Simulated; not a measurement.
System: a (001) slab cut from TiS2 (P-3m1), ended by S planes, 12 atoms in the cell. Starting structure of the relaxation:

```cif
data_structure
_symmetry_space_group_name_H-M 'P 1'
_symmetry_Int_Tables_number 1
_cell_length_a 6.7177
_cell_length_b 6.7177
_cell_length_c 18.8582
_cell_angle_alpha 90.000
_cell_angle_beta 90.000
_cell_angle_gamma 120.000
_cell_volume 737.01
loop_
_atom_site_label
_atom_site_type_symbol
_atom_site_fract_x
_atom_site_fract_y
_atom_site_fract_z
_atom_site_occupancy
S1 S 0.33333 0.16667 0.42422 1
S2 S 0.33333 0.66667 0.42422 1
S3 S 0.83333 0.16667 0.42422 1
S4 S 0.83333 0.66667 0.42422 1
Ti1 Ti 0.00000 0.00000 0.50000 1
Ti2 Ti 0.00000 0.50000 0.50000 1
Ti3 Ti 0.50000 0.00000 0.50000 1
Ti4 Ti 0.50000 0.50000 0.50000 1
S5 S 0.16667 0.33333 0.57578 1
S6 S 0.16667 0.83333 0.57578 1
S7 S 0.66667 0.33333 0.57578 1
S8 S 0.66667 0.83333 0.57578 1
```

Level of theory: DFT PBE+D3(BJ), scalar-relativistic, plane waves, PAW, no spin polarisation, 3×3×1 k mesh, Gaussian smearing of 0.1 eV.

What does the potential across the slab give for the work function?

The work function is 5.72 eV, the same on both faces. The two vacuum levels agree, so the slab has no net dipole along its normal. The outermost atoms are 2.9 Å apart, which leaves 16.0 Å of vacuum in a cell 18.9 Å high.

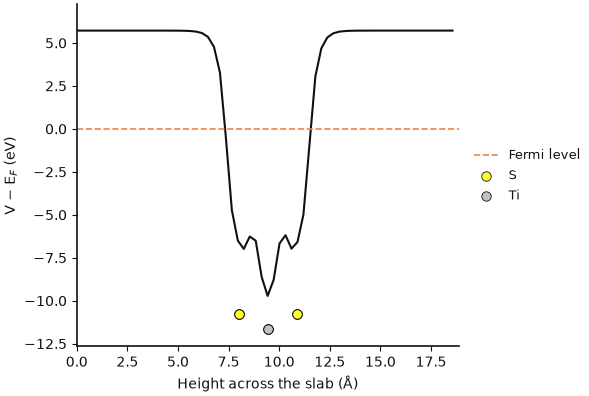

Plane-averaged electrostatic potential energy of an electron across the slab; circles at the bottom mark the heights of the atoms (positions after relaxation).

Timing: a run of the PBE+D3(BJ) relaxation behind this (12 atoms in its input) needed 15 s on 4 threads of Arm Neoverse N1, with a peak memory of 0.97 GiB. The command was `dft run input.yaml --threads 4 --pin off --max-ram 10240MiB --backend cpu --events-out ev --progress --plain --runs-dir out`. The host was shared with other jobs. The program was a development build.
